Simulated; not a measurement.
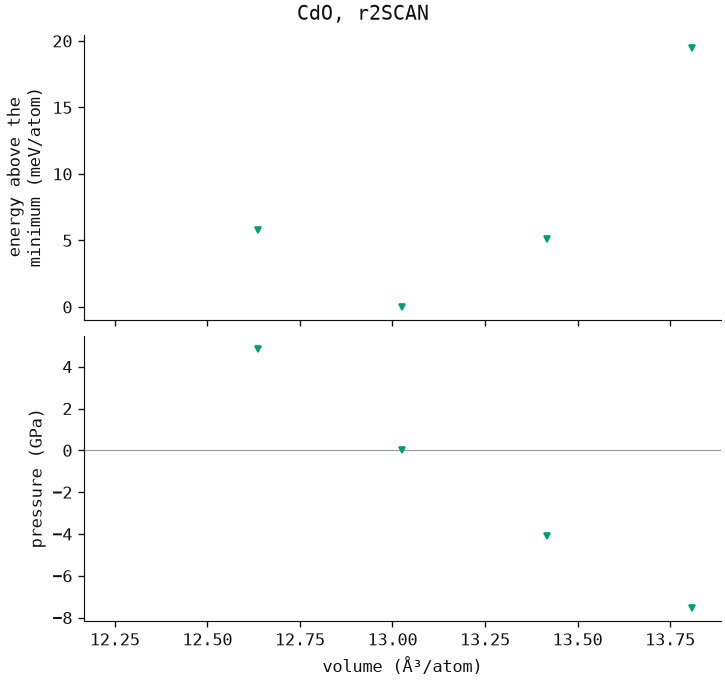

The plot gives the computed energy above the minimum and pressure against volume for CdO, space group Fm-3m (No. 225).

Cell as given: a = 3.328 Å, b = 3.328 Å, c = 3.328 Å, α = 60.00°, β = 60.00°, γ = 60.00°; 2 atoms.

Computed with an electronic-structure code: third-order Birch-Murnaghan fit to density functional energies at scaled volumes of the given relaxed cell, shape and atoms relaxed at each volume (as far as symmetry leaves them free); energies count from the fitted minimum; plane waves with PAW datasets, Γ-centred k mesh. Level: r2SCAN, no spin polarisation.

```tsv
setting	value
wave cutoff	500 eV
k mesh	16×16×16
occupations	Gaussian
smearing width	0.1 eV
```

The point at volume 12.245 Å³/atom is left out of the plot. What does the calculation give there?

```json
{"volume (Å³/atom)": "12.245", "energy above the minimum (meV/atom)": "24.4", "pressure (GPa)": "10.63"}
```

Limits of the calculation: a crossing between the sampled k points may be missed.

Wall-clock times with 2 atoms in the input, where recorded: r2SCAN single point (4 runs), 5.4 to 7.6 s each; r2SCAN cell relaxation, 22 s. They ran on one thread of Arm Neoverse V2. The times give a sense of scale, and aren't a controlled comparison. The hosts were shared, so the times are rough. The program was a development build.
